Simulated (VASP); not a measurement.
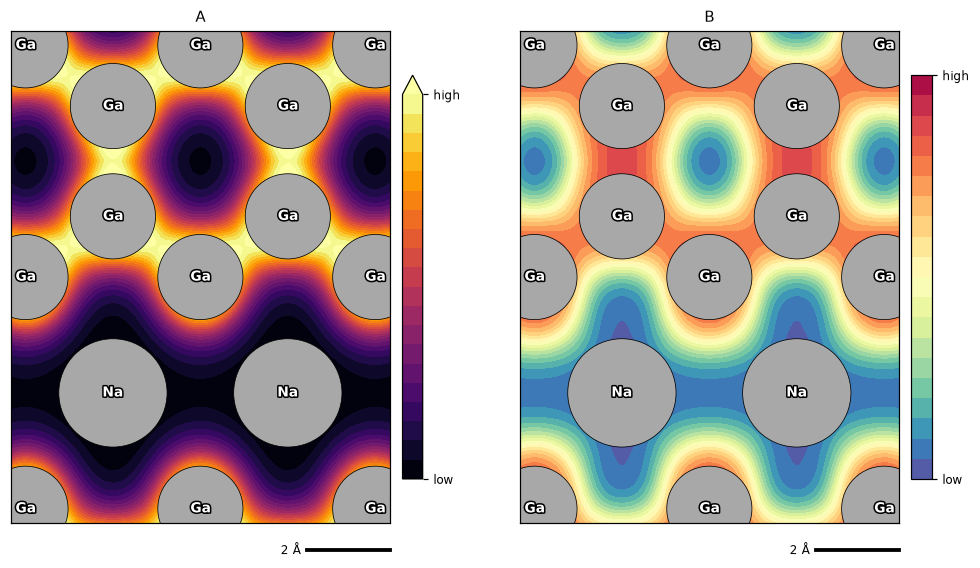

NaGa$_{4}$: 2 fields on the (010) plane of the conventional cell, with unlabelled colour scales. Grey discs cover the atomic cores.

Space group I4/mmm; not relaxed (largest force 1.3 eV/Å); computed pressure about 3 GPa in this cell.

Method: Kohn-Sham DFT of a periodic cell, PBE, VASP PAW PBE potentials, minimal in VASP 6.6.1.

Which field does each panel show? The fields are: electron localisation function and valence pseudo-density.

Answer. Panel A: valence pseudo-density. Panel B: electron localisation function. From the grid: Ga–Ga (2.57 Å): ρ at the midpoint is about 0.28 e/Å³; the ELF peaks at about 0.80 between the atoms. Ga–Ga (2.66 Å): the density is about 0.28 e/Å³ at the midpoint; the ELF peaks at about 0.90 between the atoms.

The PBE single point behind this (5 atoms in its input) needed 1.8 min of wall time on one MPI rank of Intel Xeon 6975P-C (Granite Rapids). Launch command: `mpirun -np 1 vasp_std > vasp.out`. The host was shared, so the time is rough.
